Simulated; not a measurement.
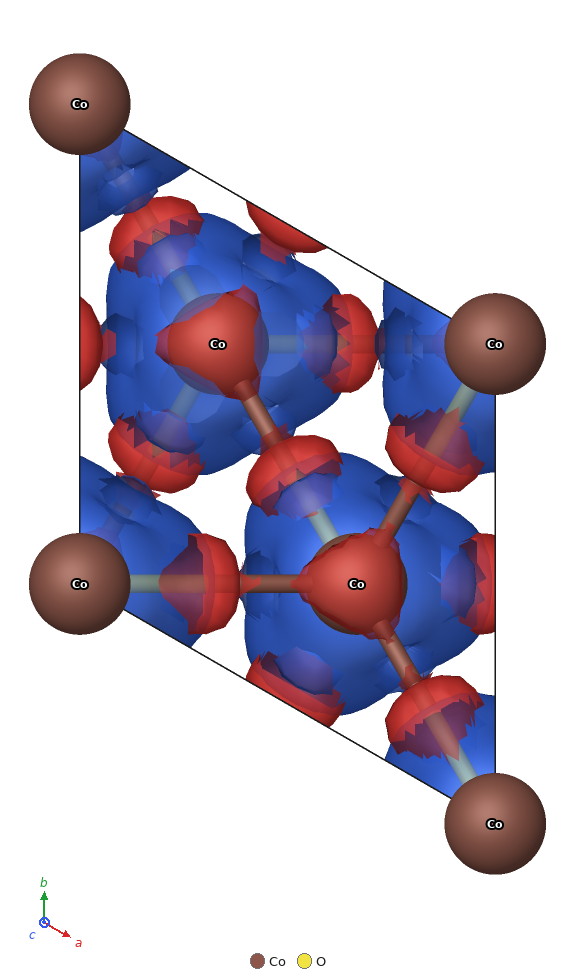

The picture shows: CoO. Density of the crystal less the sum of free-atom densities: blue surfaces at +0.08 and red ones at −0.08 e/Å³, in the conventional cell of the magnetic structure seen along the c axis (the regions close to the nuclei are left out). Cores are masked to 0.8 Å (Co) and 0.6 Å (O).

Space group R3m; the calculation finds a residual pressure of about 10 GPa at this fixed cell; spin-polarised. Net moment 0.0 μB in the 4-atom cell of the calculation; not all magnetic orders were tried. Effective Hubbard U: 3.3 eV on Co d. The cell comes from a database of computed structures, not from a measurement.

All numbers below come from DFT PBE+U, scalar-relativistic, plane waves, PAW.

In a PAW calculation such maps are meaningful between the atoms, not at the nuclei.

The calculation's input:

```
crystal:
  lattice:
    - [-1.6022198417, 2.7751261707, 0.0]
    - [-3.2044396834, 0.0, 0.0]
    - [-1.6022198417, 0.9250420569, 5.1329417806]
  atoms:
    - { symbol: Co, position: [0.00051227, 0.00051227, 0.99846319], spin: -3.0 }
    - { symbol: Co, position: [0.50050941, 0.50050941, 0.49847177], spin: 3.0 }
    - { symbol: O, position: [0.62450447, 0.62450447, 0.12648659] }
    - { symbol: O, position: [0.1244745, 0.1244745, 0.6265765] }
magnetization:
  spin_polarized: true
basis:
  ecutwfc: 500
  fft_grid_basis: typed
kpoints:
  mp_grid: { grid: [12, 12, 10] }
hamiltonian:
  xc: pbe
  hubbard: { sites: [{ species: Co, l: d, u_eff: 3.32 }] }
  pseudopotentials: { kind: paw }
scf:
  occupations: { method: gaussian, width: 0.05 }
output:
  forces: true
  stress: true
  eigenvalues: true
  bader: true
  write_density: true
  volumetric_format: npy
  populations: true
  elf: true
```

Launched as:

```sh
dft run input.yaml --threads 2 --pin off --max-ram 4096MiB --backend cpu --events-out ev --progress --plain --runs-dir out
```

The picture shows the conventional cell of the magnetic structure (a = 3.20 Å, b = 3.20 Å, c = 15.40 Å, α = 90.00°, β = 90.00°, γ = 120.00°).

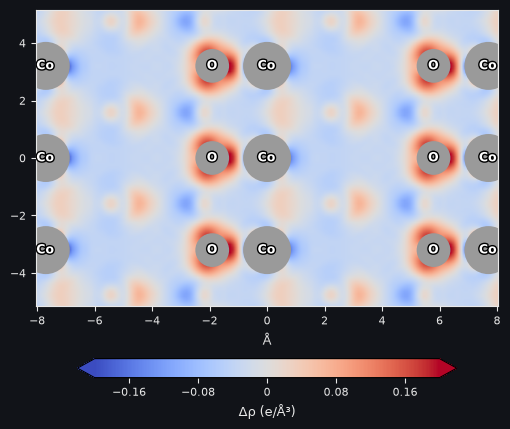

Second picture: a map on the (11̄0) plane of the conventional cell of the magnetic structure, with grey discs over the atomic cores.

Where does charge go when the atoms form this crystal?

Co–O (1.91 Å): Δρ is +0.04 e/Å³ at the midpoint (close to a masked core, so read it with care).
Co–Co (3.16 Å): Δρ is +0.005 e/Å³ at the midpoint.
Over the whole cell, outside the masked cores, the largest gain lies at the edge of the masked core of O, and the largest loss lies at the edge of the masked core of Co.
The rearranged charge, half the integral of |Δρ|, is about 0.31 e an atom.
Bader charges: Co +1.22 and O −1.22 e.

Run time: the run behind this (4 atoms in its input) needed 8 min of wall time on 2 threads of Arm Neoverse N1, with a peak memory of 2.4 GiB. The host was shared with other jobs. The program was a development build.
